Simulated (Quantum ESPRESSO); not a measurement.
**Electronic-structure run of Rh (part 3 of 3)**

Rh (Fm-3m, 1 atom in the cell); Kohn-Sham DFT of a periodic cell, PBEsol, spin-orbit coupling, PseudoDojo 0.4 FR PBEsol standard, no spin polarisation (Quantum ESPRESSO 7.5); cutoff 1197.3 eV, 12×12×12 k-mesh, fermi-dirac of 0.05 eV. The structure derives from an entry of the Crystallography Open Database.

Geometry of the input (Å; fractional positions):
```
0.0000  1.8979  1.8979
1.8979  0.0000  1.8979
1.8979  1.8979  0.0000
Rh 0.0000  0.0000  0.0000
```

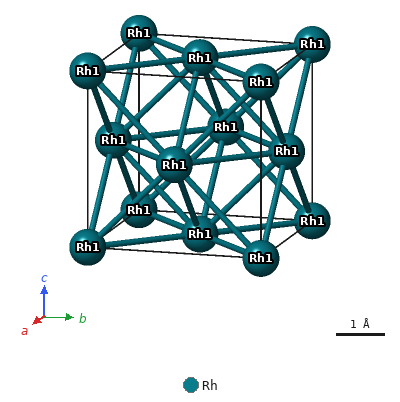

Fig. 1: The structure (ball-and-stick view of the cell 4 times as large as that of the calculation, set on its symmetry axes, seen slightly off an axis; atoms are numbered from 1 in the order of the input). An atom can appear more than once, as a periodic image.

**The program's output, continued**
```
   -55.9755 -55.9755 -26.7360 -26.7360 -22.9527 -22.9527 -22.6956 -22.6956
    16.6986  16.6986  17.1943  17.1943  21.6466  21.6466  22.5880  22.5880
    23.4237  23.4237  28.5852  28.5852  33.2594  33.2594  34.9520  34.9520
    37.5524  37.5524  44.8732  44.8732  49.2171  49.2171

          k =-0.7071 0.0000 0.0000 (  1298 PWs)   bands (ev):

   -55.9749 -55.9749 -26.7392 -26.7392 -22.9742 -22.9742 -22.6703 -22.6703
    16.2740  16.2740  16.6436  16.6436  23.2174  23.2174  23.5834  23.5834
    23.8374  23.8374  25.8598  25.8598  34.9836  34.9836  35.7697  35.7697
    36.2474  36.2474  45.6715  45.6715  45.9481  45.9481

          k = 0.2357 0.1179 0.0000 (  1294 PWs)   bands (ev):

   -56.0835 -56.0835 -26.4861 -26.4861 -22.5809 -22.5809 -22.4435 -22.4435
    16.2430  16.2430  18.7179  18.7179  19.9879  19.9879  20.3777  20.3777
    21.0875  21.0875  22.1879  22.1879  40.3013  40.3013  40.6917  40.6917
    43.8048  43.8048  45.3253  45.3253  49.1953  49.1953

          k = 0.2946 0.1768-0.0589 (  1301 PWs)   bands (ev):

   -56.0570 -56.0570 -26.5503 -26.5503 -22.6989 -22.6989 -22.4810 -22.4810
    17.0261  17.0261  18.6409  18.6409  19.7350  19.7350  20.5286  20.5286
    21.4243  21.4243  22.9061  22.9061  38.2300  38.2300  40.5392  40.5392
    43.6309  43.6309  44.9222  44.9222  49.3756  49.3756

          k = 0.3536 0.2357-0.1179 (  1288 PWs)   bands (ev):

   -56.0303 -56.0303 -26.6157 -26.6157 -22.8154 -22.8154 -22.5166 -22.5166
    17.2182  17.2182  19.3076  19.3076  19.4088  19.4088  20.3648  20.3648
    22.2464  22.2464  24.0161  24.0161  35.4406  35.4406  39.8166  39.8166
    42.3577  42.3577  45.5854  45.5854  48.9703  48.9703

          k =-0.2946-0.4125 0.5303 (  1282 PWs)   bands (ev):

   -56.0108 -56.0108 -26.6644 -26.6644 -22.8990 -22.8990 -22.5422 -22.5422
    17.0949  17.0949  19.0518  19.0518  20.0564  20.0564  20.4813  20.4813
    22.9339  22.9339  25.4374  25.4374  32.6631  32.6631  39.2012  39.2012
    41.7107  41.7107  44.3332  44.3332  50.1303  50.1303

          k =-0.2357-0.3536 0.4714 (  1278 PWs)   bands (ev):

   -56.0036 -56.0036 -26.6823 -26.6823 -22.9292 -22.9292 -22.5515 -22.5515
    17.0324  17.0324  18.9456  18.9456  20.0337  20.0337  20.8633  20.8633
    23.1666  23.1666  26.4019  26.4019  31.2005  31.2005  38.9763  38.9763
    41.6470  41.6470  43.4976  43.4976  50.8661  50.8661

          k = 0.3536 0.1179 0.0000 (  1295 PWs)   bands (ev):

   -56.0474 -56.0474 -26.5713 -26.5713 -22.7162 -22.7162 -22.5210 -22.5210
    17.2158  17.2158  18.0570  18.0570  19.9123  19.9123  21.1981  21.1981
    21.5910  21.5910  22.8944  22.8944  39.2415  39.2415  40.4235  40.4235
    42.4071  42.4071  43.7200  43.7200  49.7965  49.7965

          k = 0.4125 0.1768-0.0589 (  1285 PWs)   bands (ev):

   -56.0234 -56.0234 -26.6285 -26.6285 -22.8112 -22.8112 -22.5643 -22.5643
    17.5050  17.5050  18.1856  18.1856  19.5696  19.5696  21.2254  21.2254
    22.3644  22.3644  24.1657  24.1657  36.7241  36.7241  39.4796  39.4796
    40.9752  40.9752  44.7125  44.7125  49.2558  49.2558

          k =-0.2357-0.4714 0.5893 (  1286 PWs)   bands (ev):

   -56.0038 -56.0038 -26.6751 -26.6751 -22.8864 -22.8864 -22.6009 -22.6009
    17.4606  17.4606  18.5313  18.5313  19.5445  19.5445  20.9862  20.9862
    23.0265  23.0265  25.9943  25.9943  33.7041  33.7041  39.1262  39.1262
    39.9170  39.9170  44.2964  44.2964  49.9196  49.9196

          k =-0.1768-0.4125 0.5303 (  1281 PWs)   bands (ev):

   -55.9940 -55.9940 -26.6984 -26.6984 -22.9233 -22.9233 -22.6201 -22.6201
    17.5206  17.5206  18.5022  18.5022  19.8916  19.8916  20.7537  20.7537
    23.1441  23.1441  27.9251  27.9251  31.3334  31.3334  38.5637  38.5637
    39.8965  39.8965  43.6495  43.6495  50.4071  50.4071

          k =-0.1179-0.3536 0.4714 (  1280 PWs)   bands (ev):

   -55.9966 -55.9966 -26.6923 -26.6923 -22.9143 -22.9143 -22.6149 -22.6149
    17.6916  17.6916  18.5508  18.5508  19.7775  19.7775  20.7159  20.7159
    22.7854  22.7854  27.4759  27.4759  32.1821  32.1821  37.9761  37.9761
    40.4640  40.4640  44.1372  44.1372  49.6535  49.6535

          k =-0.0589-0.2946 0.4125 (  1287 PWs)   bands (ev):

   -56.0109 -56.0109 -26.6586 -26.6586 -22.8633 -22.8633 -22.5846 -22.5846
    17.9020  17.9020  18.8430  18.8430  19.0455  19.0455  20.8974  20.8974
    22.0780  22.0780  25.7719  25.7719  34.9654  34.9654  37.8758  37.8758
    41.1765  41.1765  45.7409  45.7409  47.8377  47.8377

          k = 0.0000-0.2357 0.3536 (  1290 PWs)   bands (ev):

   -56.0330 -56.0330 -26.6067 -26.6067 -22.7846 -22.7846 -22.5356 -22.5356
    17.8444  17.8444  18.3919  18.3919  19.3131  19.3131  21.0958  21.0958
    21.2853  21.2853  24.2178  24.2178  37.3976  37.3976  38.7346  38.7346
    42.2726  42.2726  45.4251  45.4251  48.2666  48.2666

          k = 0.4714 0.1179-0.0000 (  1293 PWs)   bands (ev):

   -56.0112 -56.0112 -26.6553 -26.6553 -22.8422 -22.8422 -22.6031 -22.6031
    17.2060  17.2060  17.4500  17.4500  20.6031  20.6031  22.2649  22.2649
    22.4797  22.4797  24.1475  24.1475  37.6682  37.6682  38.3451  38.3451
    39.5733  39.5733  44.8610  44.8610  47.3812  47.3812

          k =-0.1768-0.5303 0.6482 (  1283 PWs)   bands (ev):

   -55.9942 -55.9942 -26.6942 -26.6942 -22.8963 -22.8963 -22.6469 -22.6469
    17.2261  17.2261  17.6263  17.6263  20.3130  20.3130  22.0292  22.0292
    23.1073  23.1073  26.2042  26.2042  34.9785  34.9785  37.7610  37.7610
    38.2374  38.2374  45.1271  45.1271  48.8524  48.8524

          k =-0.1179-0.4714 0.5893 (  1280 PWs)   bands (ev):

   -55.9844 -55.9844 -26.7162 -26.7162 -22.9222 -22.9222 -22.6795 -22.6795
    17.3615  17.3615  18.0276  18.0276  19.9702  19.9702  21.6241  21.6241
    23.2616  23.2616  28.7030  28.7030  32.2210  32.2210  36.8118  36.8118
    38.4152  38.4152  44.6141  44.6141  50.5092  50.5092

          k =-0.0589-0.4125 0.5303 (  1280 PWs)   bands (ev):

   -55.9844 -55.9844 -26.7162 -26.7162 -22.9209 -22.9209 -22.6831 -22.6831
    17.7051  17.7051  18.4089  18.4089  19.5088  19.5088  21.3268  21.3268
    22.9120  22.9120  29.5112  29.5112  31.8877  31.8877  35.6808  35.6808
    39.5546  39.5546  44.4064  44.4064  50.0653  50.0653

          k = 0.0000-0.3536 0.4714 (  1283 PWs)   bands (ev):

   -55.9941 -55.9941 -26.6951 -26.6951 -22.8997 -22.8997 -22.6481 -22.6481
    18.1979  18.1979  18.6752  18.6752  18.8544  18.8544  21.2197  21.2197
    22.3384  22.3384  27.6056  27.6056  34.7240  34.7240  35.1226  35.1226
    40.5999  40.5999  45.0195  45.0195  48.5391  48.5391

          k =-0.1179-0.5893 0.7071 (  1286 PWs)   bands (ev):

   -55.9846 -55.9846 -26.7160 -26.7160 -22.9303 -22.9303 -22.6645 -22.6645
    16.7391  16.7391  17.0372  17.0372  21.6784  21.6784  22.8864  22.8864
    23.2793  23.2793  26.1725  26.1725  35.8647  35.8647  36.3992  36.3992
    36.8608  36.8608  45.8006  45.8006  46.9275  46.9275

          k =-0.0589-0.5303 0.6482 (  1286 PWs)   bands (ev):

   -55.9774 -55.9774 -26.7313 -26.7313 -22.9406 -22.9406 -22.6986 -22.6986
    16.8938  16.8938  17.3247  17.3247  21.0870  21.0870  22.4079  22.4079
    23.5129  23.5129  28.4636  28.4636  33.7429  33.7429  35.4146  35.4146
    36.8192  36.8192  45.6603  45.6603  49.2149  49.2149

          k =-0.0000-0.4714 0.5893 (  1277 PWs)   bands (ev):

   -55.9773 -55.9773 -26.7307 -26.7307 -22.9304 -22.9304 -22.7133 -22.7133
    17.2324  17.2324  17.9025  17.9025  20.2387  20.2387  21.8760  21.8760
    23.2721  23.2721  30.7175  30.7175  31.5776  31.5776  34.7075  34.7075
    38.0665  38.0665  45.0393  45.0393  51.1625  51.1625

          k =-0.7071 0.1179-0.0000 (  1288 PWs)   bands (ev):

   -55.9749 -55.9749 -26.7381 -26.7381 -22.9617 -22.9617 -22.6873 -22.6873
    16.5335  16.5335  16.8921  16.8921  22.2483  22.2483  22.8867  22.8867
    23.7100  23.7100  27.4811  27.4811  34.6941  34.6941  35.4642  35.4642
    35.8941  35.8941  46.1327  46.1327  47.0747  47.0747

          k =-0.2357-0.4714 0.7071 (  1278 PWs)   bands (ev):

   -56.0039 -56.0039 -26.6727 -26.6727 -22.8683 -22.8683 -22.6212 -22.6212
    17.9486  17.9486  18.0171  18.0171  19.2440  19.2440  21.8137  21.8137
    22.2708  22.2708  25.9406  25.9406  36.0986  36.0986  36.7792  36.7792
    39.7786  39.7786  46.2853  46.2853  47.6886  47.6886

          k =-0.1768-0.4125 0.6482 (  1281 PWs)   bands (ev):

   -55.9896 -55.9896 -26.7046 -26.7046 -22.9062 -22.9062 -22.6671 -22.6671
    17.9393  17.9393  18.2691  18.2691  19.1554  19.1554  21.4796  21.4796
    22.8930  22.8930  27.9709  27.9709  33.4414  33.4414  36.6095  36.6095
    38.6339  38.6339  45.9302  45.9302  48.5399  48.5399

          k =-0.1179-0.3536 0.5893 (  1280 PWs)   bands (ev):

   -55.9844 -55.9844 -26.7162 -26.7162 -22.9192 -22.9192 -22.6848 -22.6848
    18.0091  18.0091  18.1799  18.1799  19.3243  19.3243  21.2574  21.2574
    23.1377  23.1377  29.8005  29.8005  31.2507  31.2507  37.2135  37.2135
    37.7144  37.7144  45.4705  45.4705  49.3078  49.3078

          k =-0.1179-0.4714 0.7071 (  1279 PWs)   bands (ev):

   -55.9826 -55.9826 -26.7192 -26.7192 -22.9164 -22.9164 -22.6965 -22.6965
    17.3982  17.3982  17.7298  17.7298  19.9697  19.9697  22.0893  22.0893
    23.2563  23.2563  28.2541  28.2541  34.8920  34.8920  35.1342  35.1342
    36.9324  36.9324  46.7765  46.7765  48.6015  48.6015

          k =-0.0589-0.4125 0.6482 (  1278 PWs)   bands (ev):

   -55.9773 -55.9773 -26.7299 -26.7299 -22.9167 -22.9167 -22.7292 -22.7292
    17.5544  17.5544  18.1991  18.1991  19.4810  19.4810  21.6285  21.6285
    23.4806  23.4806  30.6008  30.6008  32.3879  32.3879  35.1885  35.1885
    36.3410  36.3410  46.8983  46.8983  49.4078  49.4078

          k = 0.0000-0.3536 0.5893 (  1279 PWs)   bands (ev):

   -55.9799 -55.9799 -26.7244 -26.7244 -22.9125 -22.9125 -22.7192 -22.7192
    17.8016  17.8016  18.6870  18.6870  18.8375  18.8375  21.4829  21.4829
    23.2490  23.2490  30.0439  30.0439  33.0186  33.0186  34.6228  34.6228
    37.4169  37.4169  46.8742  46.8742  48.6364  48.6364

          k =-0.7071 0.2357 0.0000 (  1280 PWs)   bands (ev):

   -55.9748 -55.9748 -26.7359 -26.7359 -22.9304 -22.9304 -22.7276 -22.7276
    17.1677  17.1677  17.6256  17.6256  20.3913  20.3913  22.0202  22.0202
    23.6989  23.6989  29.9060  29.9060  34.1694  34.1694  34.2912  34.2912
    35.5010  35.5010  46.9310  46.9310  50.2492  50.2493

          k =-0.7071 0.3536 0.0000 (  1256 PWs)   bands (ev):

   -55.9747 -55.9747 -26.7348 -26.7348 -22.9087 -22.9087 -22.7537 -22.7537
    17.5867  17.5867  18.7849  18.7849  18.8370  18.8370  21.4813  21.4813
    23.6974  23.6974  32.0918  32.0918  32.4977  32.4977  33.9547  33.9547
    35.3819  35.3819  48.5802  48.5802  48.6226  48.6226

     the Fermi energy is    22.7217 ev

!    total energy              =    -234.41751691 Ry
     estimated scf accuracy    <          3.3E-12 Ry
     smearing contrib. (-TS)   =      -0.00058461 Ry
     internal energy E=F+TS    =    -234.41693230 Ry

     The total energy is F=E-TS. E is the sum of the following terms:
     one-electron contribution =     -49.51825156 Ry
     hartree contribution      =      37.44823716 Ry
     xc contribution           =     -37.61864442 Ry
     ewald contribution        =    -184.72827348 Ry

     convergence has been achieved in   9 iterations

     Forces acting on atoms (cartesian axes, Ry/au):

     atom    1 type  1   force =     0.00000000    0.00000000    0.00000000

     Total force =     0.000000     Total SCF correction =     0.000000

     Computing stress (Cartesian axis) and pressure

          total   stress  (Ry/bohr**3)                   (kbar)     P=      -26.55
  -0.00018052   0.00000000   0.00000000          -26.55        0.00        0.00
   0.00000000  -0.00018052   0.00000000            0.00      -26.55        0.00
   0.00000000   0.00000000  -0.00018052            0.00        0.00      -26.55

=------------------------------------------------------------------------------=
   JOB DONE.
=------------------------------------------------------------------------------=
```

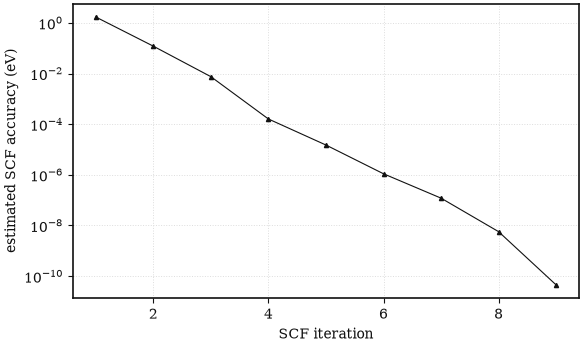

Fig. 2: Convergence of the self-consistent field: estimated SCF accuracy against the iteration. The field takes 9 iterations in all.

**Results in brief**

| quantity | value |
| --- | --- |
| outcome | converged |
| space group (tolerance 0.01 Å) | Fm-3m (225) |
| electrons treated | 17 |
| free energy | −3189.4128 eV |
| Fermi energy | 22.722 eV |
| gap on the k-point mesh | none (metallic) |
| pressure | −2.66 GPa |
| largest force (length of the vector) | under 0.001 eV/Å |
| wall time | 33 s (CPU time 66 s) |
| peak memory | 0.24 GiB |

Hardware used: 2 MPI ranks of AMD EPYC 9R45 (Zen 5). The host was shared with other jobs.
